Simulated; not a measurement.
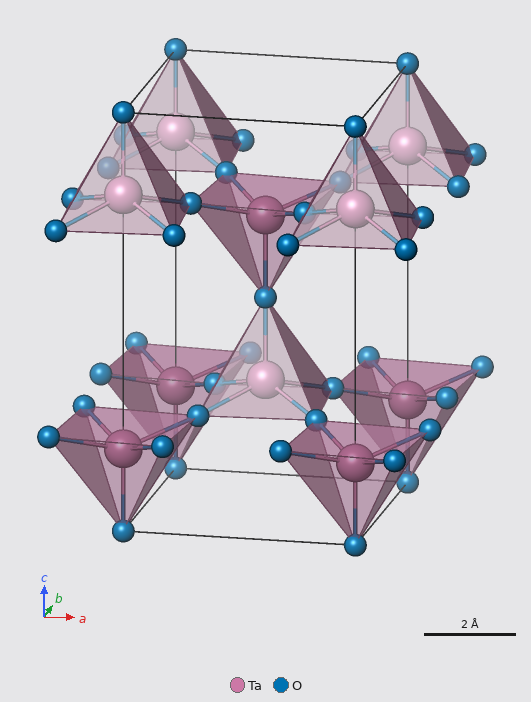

The starting structure (polyhedral view of the cell 2 times as large as that of the calculation, set on its symmetry axes, seen slightly off an axis; polyhedra are completed across the faces of the cell). An atom can appear more than once, as a periodic image.

## Ta₂O₅: geometry relaxation (part 1 of 3)

The run: geometry relaxation of Ta₂O₅ (I422, 7 atoms in the cell). Method and program: DFT PBEsol, scalar-relativistic, plane waves, PAW, no spin polarisation.

The structure derives from a Materials Project entry. It belongs to a series of runs on one base structure; here: mode 2 (-71.7 1/cm) frozen in at 0.15 A; cell and atoms relaxed.

**What the program printed**
```
Engine: dft, aarch64-unknown-linux-gnu
Pseudopotentials: kind: paw
Pseudopotential: Ta, paw, valence charge 13, recommended cutoff 420 eV (normal), Ta.paw
Pseudopotential: O, paw, valence charge 6, recommended cutoff 420 eV (normal), O.paw
Functional definition: PBEsol
  exchange = pbesol_x
  correlation = pbesol_c
Crystal: 7 atoms, lattice volume = 131.598 Å³
Basis set: ecut = 420 eV, 2553 PW (Γ), exchange–correlation on 90×90×90 points (8 copies of the dense FFT grid, shifted against one another)
Bands: 35, of which v1, the nominal top of the filled ones, is band 28 counted from 1 (27 counted from 0)
Symmetry: 8 space group operations
Space group: I422 (ITA 97), of the structure as read, at distance tolerance 5.1e-5 Å
k-points: 59 of 512 (time reversal used)
Non-local potential: Ta, projectors of the file, l = 0: 3, l = 1: 2, l = 2: 2, l = 3: 1
Non-local potential: O, projectors of the file, l = 0: 2, l = 1: 2, l = 2: 1
PAW form: soft (Blöchl's): semilocal exchange-correlation on the pseudo side does not see the compensation charge
PAW frozen core: Ta, regenerated for the run's functional, and the local potential with it (the file was generated under x = pbe(κ = 0.804, μ = 0.2195149727645171), c = pbe(β = 0.06672455060314922))
PAW frozen core: O, regenerated for the run's functional, and the local potential with it (the file was generated under x = pbe(κ = 0.804, μ = 0.2195149727645171), c = pbe(β = 0.06672455060314922))
PAW one-centre angular grid: Ta, 590 points (default); XC on 64 Gauss nodes
PAW one-centre angular grid: O, 110 points (default); XC on 64 Gauss nodes
Initial density: superposition of atomic densities (neutral atoms: chi_scale 0, normalization atom), corrected by the library's trained network
Initial wavefunctions: pseudopotential atomic-orbital guess
Functional: x = pbesol(κ = 0.804, μ = 0.12345679012345678), c = pbesol(β = 0.046)
SCF iter   1: F=—  HF=-22423.587296 eV  |F-HF|=—  |Δ(HF+E_count)|=         —  Δρ=1.49e-2  dr2=2.41e-1  ethr=1.77e-3  ⟨swp⟩=5.9  Hψ=8641  notcnv=0
preconditioner: auto → Resta (q_TF=auto, 2.366 Å⁻¹)  ε∞=4.4  [insulator: Δε(μ)=1.485 eV  Ē_g=11.097 eV  σ=0.050 eV  W_gap=1.00  n_scr=30 (ndim 8)  ℏωp=20.5 eV  f_vac=0.309  D(μ)=0.00/eV (n_scr^D=0)  ε∞_Penn≈4.4]
SCF iter   2: F=—  HF=-22423.544009 eV  |F-HF|=—  |Δ(HF+E_count)|=   4.33e-2  Δρ=5.20e-3  dr2=2.55e-2  ethr=4.30e-4  ⟨swp⟩=2.0  Hψ=3808  notcnv=0  defer=138
SCF iter   3: F=—  HF=-22423.539492 eV  |F-HF|=—  |Δ(HF+E_count)|=   4.52e-3  Δρ=1.65e-3  dr2=1.76e-3  ethr=4.56e-5  ⟨swp⟩=2.0  Hψ=3066  notcnv=0  defer=138
SCF iter   4: F=—  HF=-22423.542059 eV  |F-HF|=—  |Δ(HF+E_count)|=   2.57e-3  Δρ=3.41e-4  dr2=2.41e-4  ethr=3.14e-6  ⟨swp⟩=2.6  Hψ=3487  notcnv=0  defer=138
SCF iter   5: F=—  HF=-22423.542390 eV  |F-HF|=—  |Δ(HF+E_count)|=   3.31e-4  Δρ=3.15e-4  dr2=1.37e-4  ethr=4.30e-7  ⟨swp⟩=2.0  Hψ=3046  notcnv=0  defer=138
SCF iter   6: F=—  HF=-22423.542486 eV  |F-HF|=—  |Δ(HF+E_count)|=   9.52e-5  Δρ=9.98e-5  dr2=1.78e-5  ethr=2.44e-7  ⟨swp⟩=2.0  Hψ=3079  notcnv=0  defer=138
SCF iter   7: F=—  HF=-22423.542663 eV  |F-HF|=—  |Δ(HF+E_count)|=   1.78e-4  Δρ=2.75e-5  dr2=1.47e-6  ethr=3.18e-8  ⟨swp⟩=2.0  Hψ=2700  notcnv=0  defer=138
SCF iter   8: F=-22423.542665 eV  HF=-22423.542665 eV  |F-HF|=4.04e-9  |Δ(HF+E_count)|=   1.47e-6  Δρ=7.93e-6  dr2=9.37e-8  ethr=1.79e-10  ⟨swp⟩=12.9  Hψ=16133  notcnv=0
SCF 1 converged in 8 iterations: F = -22423.542665 eV  dr2 = 9.37e-8
  greatest PAW one-centre occupation: 1.000 electrons in one spin orbital (limit 2), on the Ta atom at site 1 (counted from 0), in its partial waves of l = 0
relax step   1: F+E_penalty+E_count = -22423.54266484 eV  Δ(F+E_penalty+E_count) = +0.000e0 eV  max|allowed force component| = 1.464e-1 eV/Å  Δτ_max = 0.0000 Å  P = -1.123 GPa  Ω = 131.598 Å³  (8 SCF iters, dr2 threshold 1.00e-7 eV, accepted)
Crystal: 7 atoms, lattice volume = 130.614 Å³
Basis set: ecut = 420 eV, 2545 PW (Γ), exchange–correlation on 90×90×90 points (8 copies of the dense FFT grid, shifted against one another)
Initial density: handed on by an earlier stage of this run
Initial wavefunctions: those handed on with the density
iter 1 solved again at ethr=4.17e-6 eV; its pass at ethr=3.10e-3 eV (dr2=2.34e-3 eV) is discarded
SCF iter   1: F=—  HF=-22423.551139 eV  |F-HF|=—  |Δ(HF+E_count)|=         —  Δρ=1.39e-3  dr2=1.94e-3  ethr=4.17e-6  ⟨swp⟩=2.1  Hψ=10422  notcnv=0
preconditioner: auto → Resta (q_TF=auto, 2.369 Å⁻¹)  ε∞=4.3  [insulator: Δε(μ)=1.799 eV  Ē_g=11.302 eV  σ=0.050 eV  W_gap=1.00  n_scr=30 (ndim 8)  ℏωp=20.5 eV  f_vac=0.306  D(μ)=0.00/eV (n_scr^D=0)  ε∞_Penn≈4.3]
SCF iter   2: F=—  HF=-22423.550658 eV  |F-HF|=—  |Δ(HF+E_count)|=   4.81e-4  Δρ=5.83e-4  dr2=4.62e-4  ethr=3.46e-6  ⟨swp⟩=2.0  Hψ=3172  notcnv=0
SCF iter   3: F=—  HF=-22423.550742 eV  |F-HF|=—  |Δ(HF+E_count)|=   8.46e-5  Δρ=2.97e-4  dr2=1.36e-4  ethr=8.24e-7  ⟨swp⟩=2.6  Hψ=3098  notcnv=0
SCF iter   4: F=—  HF=-22423.550718 eV  |F-HF|=—  |Δ(HF+E_count)|=   2.41e-5  Δρ=6.30e-5  dr2=1.00e-5  ethr=2.42e-7  ⟨swp⟩=2.1  Hψ=3103  notcnv=0
SCF iter   5: F=—  HF=-22423.550724 eV  |F-HF|=—  |Δ(HF+E_count)|=   6.10e-6  Δρ=2.14e-5  dr2=1.00e-6  ethr=1.79e-8  ⟨swp⟩=2.0  Hψ=2563  notcnv=0
SCF iter   6: F=—  HF=-22423.550726 eV  |F-HF|=—  |Δ(HF+E_count)|=   1.52e-6  Δρ=3.13e-5  dr2=1.08e-6  ethr=1.25e-9  ⟨swp⟩=11.7  Hψ=15455  notcnv=0
SCF iter   7: F=-22423.550726 eV  HF=-22423.550726 eV  |F-HF|=7.60e-8  |Δ(HF+E_count)|=   7.73e-8  Δρ=4.41e-6  dr2=2.85e-8  ethr=1.25e-9  ⟨swp⟩=7.2  Hψ=13927  notcnv=0
SCF 2 converged in 7 iterations: F = -22423.550726 eV  dr2 = 2.85e-8
relax step   2: F+E_penalty+E_count = -22423.55072580 eV  Δ(F+E_penalty+E_count) = -8.061e-3 eV  max|allowed force component| = 2.649e-2 eV/Å  Δτ_max = 0.0083 Å  P = +0.128 GPa  Ω = 130.614 Å³  energy of the carried Pulay correction = +3.043e-3 eV  (7 SCF iters, dr2 threshold 7.00e-7 eV, accepted)
Crystal: 7 atoms, lattice volume = 130.472 Å³
iter 1 solved again at ethr=1.29e-6 eV; its pass at ethr=3.10e-3 eV (dr2=7.23e-4 eV) is discarded
SCF iter   1: F=—  HF=-22423.553230 eV  |F-HF|=—  |Δ(HF+E_count)|=         —  Δρ=1.23e-3  dr2=6.86e-4  ethr=1.29e-6  ⟨swp⟩=3.0  Hψ=10960  notcnv=0
preconditioner: auto → Resta (q_TF=auto, 2.370 Å⁻¹)  ε∞=4.3  [insulator: Δε(μ)=1.816 eV  Ē_g=11.305 eV  σ=0.050 eV  W_gap=1.00  n_scr=30 (ndim 8)  ℏωp=20.6 eV  f_vac=0.307  D(μ)=0.00/eV (n_scr^D=0)  ε∞_Penn≈4.3]
SCF iter   2: F=—  HF=-22423.553185 eV  |F-HF|=—  |Δ(HF+E_count)|=   4.50e-5  Δρ=6.46e-4  dr2=2.03e-4  ethr=1.22e-6  ⟨swp⟩=1.4  Hψ=2090  notcnv=0
SCF iter   3: F=—  HF=-22423.553203 eV  |F-HF|=—  |Δ(HF+E_count)|=   1.83e-5  Δρ=2.82e-4  dr2=8.63e-5  ethr=3.63e-7  ⟨swp⟩=2.0  Hψ=3034  notcnv=0
SCF iter   4: F=—  HF=-22423.553202 eV  |F-HF|=—  |Δ(HF+E_count)|=   1.47e-6  Δρ=3.83e-5  dr2=1.73e-6  ethr=1.54e-7  ⟨swp⟩=2.0  Hψ=3050  notcnv=0
SCF iter   5: F=—  HF=-22423.553365 eV  |F-HF|=—  |Δ(HF+E_count)|=   1.64e-4  Δρ=1.19e-5  dr2=2.16e-7  ethr=3.09e-9  ⟨swp⟩=2.0  Hψ=2900  notcnv=0
SCF iter   6: F=—  HF=-22423.553366 eV  |F-HF|=—  |Δ(HF+E_count)|=   3.07e-7  Δρ=8.98e-6  dr2=9.62e-8  ethr=1.49e-10  ⟨swp⟩=10.5  Hψ=14481  notcnv=0
SCF iter   7: F=-22423.553366 eV  HF=-22423.553366 eV  |F-HF|=1.23e-8  |Δ(HF+E_count)|=   1.98e-9  Δρ=2.90e-6  dr2=1.24e-8  ethr=1.49e-10  ⟨swp⟩=8.2  Hψ=12443  notcnv=0
SCF 3 converged in 7 iterations: F = -22423.553366 eV  dr2 = 1.24e-8
relax step   3: F+E_penalty+E_count = -22423.55336580 eV  Δ(F+E_penalty+E_count) = -2.640e-3 eV  max|allowed force component| = 2.788e-2 eV/Å  Δτ_max = 0.0147 Å  P = +0.170 GPa  Ω = 130.472 Å³  energy of the carried Pulay correction = +3.485e-3 eV  (7 SCF iters, dr2 threshold 8.33e-8 eV, accepted)
Crystal: 7 atoms, lattice volume = 128.552 Å³
Basis set: ecut = 420 eV, 2497 PW (Γ), exchange–correlation on 90×90×90 points (8 copies of the dense FFT grid, shifted against one another)
iter 1 solved again at ethr=1.70e-4 eV; its pass at ethr=3.10e-3 eV (dr2=9.54e-2 eV) is discarded
SCF iter   1: F=—  HF=-22423.558199 eV  |F-HF|=—  |Δ(HF+E_count)|=         —  Δρ=1.44e-2  dr2=9.50e-2  ethr=1.70e-4  ⟨swp⟩=1.3  Hψ=12338  notcnv=0
preconditioner: auto → Resta (q_TF=auto, 2.375 Å⁻¹)  ε∞=4.4  [insulator: Δε(μ)=2.390 eV  Ē_g=11.240 eV  σ=0.050 eV  W_gap=1.00  n_scr=30 (ndim 8)  ℏωp=20.7 eV  f_vac=0.300  D(μ)=0.00/eV (n_scr^D=0)  ε∞_Penn≈4.4]
SCF iter   2: F=—  HF=-22423.552395 eV  |F-HF|=—  |Δ(HF+E_count)|=   5.80e-3  Δρ=7.61e-3  dr2=3.09e-2  ethr=1.70e-4  ⟨swp⟩=2.0  Hψ=2366  notcnv=0
SCF iter   3: F=—  HF=-22423.555243 eV  |F-HF|=—  |Δ(HF+E_count)|=   2.85e-3  Δρ=3.74e-3  dr2=1.51e-2  ethr=5.52e-5  ⟨swp⟩=2.0  Hψ=3395  notcnv=0
SCF iter   4: F=—  HF=-22423.552328 eV  |F-HF|=—  |Δ(HF+E_count)|=   2.92e-3  Δρ=5.17e-4  dr2=1.86e-4  ethr=2.69e-5  ⟨swp⟩=2.0  Hψ=3264  notcnv=0  defer=24
SCF iter   5: F=—  HF=-22423.552548 eV  |F-HF|=—  |Δ(HF+E_count)|=   2.21e-4  Δρ=1.49e-4  dr2=2.43e-5  ethr=3.32e-7  ⟨swp⟩=2.0  Hψ=3218  notcnv=0  defer=24
SCF iter   6: F=—  HF=-22423.552743 eV  |F-HF|=—  |Δ(HF+E_count)|=   1.95e-4  Δρ=9.38e-5  dr2=1.00e-5  ethr=4.33e-8  ⟨swp⟩=2.0  Hψ=3097  notcnv=0  defer=24
SCF iter   7: F=—  HF=-22423.552745 eV  |F-HF|=—  |Δ(HF+E_count)|=   1.99e-6  Δρ=3.51e-5  dr2=1.54e-6  ethr=1.79e-8  ⟨swp⟩=2.1  Hψ=2593  notcnv=0  defer=24
SCF iter   8: F=—  HF=-22423.552746 eV  |F-HF|=—  |Δ(HF+E_count)|=   1.30e-6  Δρ=8.79e-6  dr2=1.31e-7  ethr=2.75e-9  ⟨swp⟩=2.0  Hψ=2929  notcnv=0  defer=24
SCF iter   9: F=-22423.552747 eV  HF=-22423.552747 eV  |F-HF|=7.33e-9  |Δ(HF+E_count)|=   1.86e-7  Δρ=1.42e-6  dr2=5.37e-9  ethr=1.62e-10  ⟨swp⟩=13.0  Hψ=14432  notcnv=0
SCF 4 converged in 9 iterations: F = -22423.552747 eV  dr2 = 5.37e-9
relax step   4: F+E_penalty+E_count = -22423.55274666 eV  Δ(F+E_penalty+E_count) = +6.191e-4 eV  max|allowed force component| = 2.791e-1 eV/Å  Δτ_max = 0.1950 Å  P = -1.566 GPa  Ω = 128.552 Å³  energy of the carried Pulay correction = +9.493e-3 eV  (9 SCF iters, dr2 threshold 9.06e-8 eV, rejected (line search))
Crystal: 7 atoms, lattice volume = 129.758 Å³
Basis set: ecut = 420 eV, 2537 PW (Γ), exchange–correlation on 90×90×90 points (8 copies of the dense FFT grid, shifted against one another)
iter 1 solved again at ethr=9.96e-5 eV; its pass at ethr=3.10e-3 eV (dr2=5.58e-2 eV) is discarded
SCF iter   1: F=—  HF=-22423.566770 eV  |F-HF|=—  |Δ(HF+E_count)|=         —  Δρ=1.08e-2  dr2=5.56e-2  ethr=9.96e-5  ⟨swp⟩=1.8  Hψ=11605  notcnv=0
preconditioner: auto → Resta (q_TF=auto, 2.372 Å⁻¹)  ε∞=4.3  [insulator: Δε(μ)=1.970 eV  Ē_g=11.313 eV  σ=0.050 eV  W_gap=1.00  n_scr=30 (ndim 8)  ℏωp=20.6 eV  f_vac=0.303  D(μ)=0.00/eV (n_scr^D=0)  ε∞_Penn≈4.3]
SCF iter   2: F=—  HF=-22423.562591 eV  |F-HF|=—  |Δ(HF+E_count)|=   4.18e-3  Δρ=5.79e-3  dr2=1.73e-2  ethr=9.94e-5  ⟨swp⟩=1.2  Hψ=2076  notcnv=0
SCF iter   3: F=—  HF=-22423.563594 eV  |F-HF|=—  |Δ(HF+E_count)|=   1.00e-3  Δρ=2.69e-3  dr2=8.15e-3  ethr=3.09e-5  ⟨swp⟩=2.0  Hψ=3352  notcnv=0
SCF iter   4: F=—  HF=-22423.561990 eV  |F-HF|=—  |Δ(HF+E_count)|=   1.60e-3  Δρ=3.86e-4  dr2=1.24e-4  ethr=1.46e-5  ⟨swp⟩=2.0  Hψ=2925  notcnv=0
SCF iter   5: F=—  HF=-22423.562123 eV  |F-HF|=—  |Δ(HF+E_count)|=   1.33e-4  Δρ=7.78e-5  dr2=9.73e-6  ethr=2.21e-7  ⟨swp⟩=2.0  Hψ=3617  notcnv=0
SCF iter   6: F=—  HF=-22423.562153 eV  |F-HF|=—  |Δ(HF+E_count)|=   3.03e-5  Δρ=5.55e-5  dr2=3.30e-6  ethr=1.74e-8  ⟨swp⟩=2.0  Hψ=3120  notcnv=0
SCF iter   7: F=—  HF=-22423.562324 eV  |F-HF|=—  |Δ(HF+E_count)|=   1.71e-4  Δρ=2.19e-5  dr2=6.87e-7  ethr=5.89e-9  ⟨swp⟩=2.0  Hψ=3015  notcnv=0
SCF iter   8: F=—  HF=-22423.562324 eV  |F-HF|=—  |Δ(HF+E_count)|=   4.44e-7  Δρ=4.91e-6  dr2=6.71e-8  ethr=1.23e-9  ⟨swp⟩=2.0  Hψ=2670  notcnv=0
SCF iter   9: F=—  HF=-22423.562325 eV  |F-HF|=—  |Δ(HF+E_count)|=   1.48e-7  Δρ=1.09e-6  dr2=4.74e-9  ethr=1.20e-10  ⟨swp⟩=2.0  Hψ=2684  notcnv=0
SCF iter  10: F=—  HF=-22423.562325 eV  |F-HF|=—  |Δ(HF+E_count)|=   1.03e-8  Δρ=2.40e-7  dr2=1.85e-10  ethr=8.46e-12  ⟨swp⟩=2.0  Hψ=2780  notcnv=0
SCF iter  11: F=-22423.562325 eV  HF=-22423.562325 eV  |F-HF|=1.82e-11  |Δ(HF+E_count)|=  3.35e-10  Δρ=7.28e-8  dr2=8.30e-12  ethr=1.00e-12  ⟨swp⟩=9.8  Hψ=10957  notcnv=0
SCF 5 converged in 11 iterations: F = -22423.562325 eV  dr2 = 8.30e-12
  greatest PAW one-centre occupation: 1.000 electrons in one spin orbital (limit 2), on the Ta atom at site 0 (counted from 0), in its partial waves of l = 0
relax step   5: F+E_penalty+E_count = -22423.56232463 eV  Δ(F+E_penalty+E_count) = -8.959e-3 eV  max|allowed force component| = 5.497e-2 eV/Å  Δτ_max = 0.0512 Å  P = +0.285 GPa  Ω = 129.758 Å³  energy of the carried Pulay correction = +5.710e-3 eV  (11 SCF iters, accepted)
Crystal: 7 atoms, lattice volume = 128.614 Å³
Basis set: ecut = 420 eV, 2505 PW (Γ), exchange–correlation on 90×90×90 points (8 copies of the dense FFT grid, shifted against one another)
iter 1 solved again at ethr=4.11e-5 eV; its pass at ethr=3.10e-3 eV (dr2=2.30e-2 eV) is discarded
```

Cost: the PBEsol cell relaxation behind this (7 atoms in its input) took 4.7 min of wall time on 2 threads of Arm Neoverse N1, with a peak memory of 0.58 GiB. Launch command: `dft run input.yaml --threads 2 --pin off --max-ram 5120MiB --backend cpu --events-out ev --progress --plain --runs-dir out`. The host was shared, so the time is rough. The program was a development build.
